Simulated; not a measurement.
The coordinates of a crystal:

```yaml
crystal:
  lattice:
    - [5.76400, 0.00000, 0.00000]
    - [-2.88200, 4.99177, 0.00000]
    - [0.00000, 0.00000, 4.66400]
  atoms:
    - { symbol: Ti, position: [0.83330, 0.16670, 0.25000] }
    - { symbol: Ti, position: [0.66660, 0.83330, 0.75000] }
    - { symbol: Ti, position: [0.83330, 0.66660, 0.25000] }
    - { symbol: Ti, position: [0.16670, 0.83330, 0.75000] }
    - { symbol: Ti, position: [0.33340, 0.16670, 0.25000] }
    - { symbol: Ti, position: [0.16670, 0.33340, 0.75000] }
    - { symbol: Al, position: [0.33333, 0.66667, 0.25000] }
    - { symbol: Al, position: [0.66667, 0.33333, 0.75000] }
```

### Describe what this structure looks like.

It has the composition Ti3Al. The lattice is primitive hexagonal and the space group P6_3/mmc (No. 194). It has 8 atoms to the cell (6 Ti, 2 Al). Ti is coordinated by eight Ti and four Al in an anticuboctahedral arrangement (2.86 to 2.88 Å to Ti, 2.86 to 2.88 Å to Al). About every Al there are twelve Ti in an anticuboctahedral arrangement at 2.86 to 2.88 Å. The bonds build a three-dimensional framework.

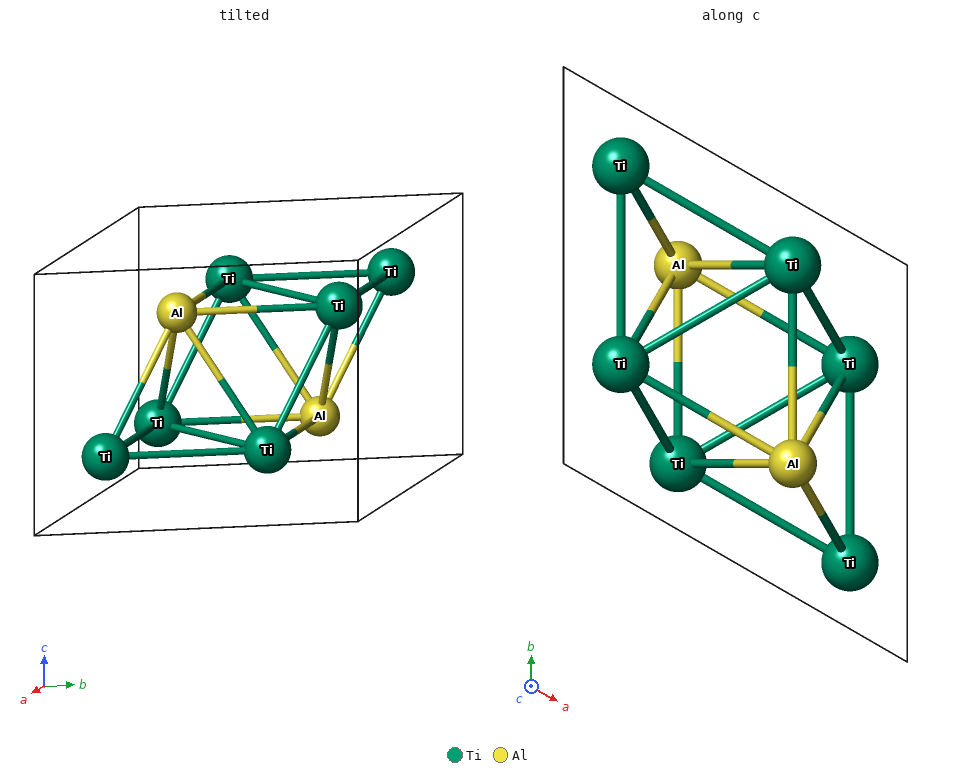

The crystal in a ball-and-stick representation, seen slightly off an axis and along the c axis. Atoms at the boundary of the conventional unit cell (the box) are drawn once for each face, edge or corner they touch. Colours: titanium teal, aluminium yellow.

It goes back to a structure as deposited in the Crystallography Open Database. Earlier steps of the study, as a rule a relaxation of our own, may have changed the cell and positions, so they can lie some per cent off the listed ones. A calculation with the program used it as input.

At this level of theory the run's own cell isn't at rest (stretched, at -4 GPa), so its distances can differ from those at equilibrium, the more so the softer the solid.

Cost: a run of the PBEsol single point behind this (8 atoms in its input) took 3.9 s on 2 threads of Intel Xeon Platinum 8259CL (Skylake/Cascade Lake), with a peak memory of 0.53 GiB. Launch command: `dft run input.yaml --threads 2 --pin off --max-ram 5120MiB --backend cpu --events-out ev --progress --plain --runs-dir out`. The host was shared, so the time is rough. The program was a development build.
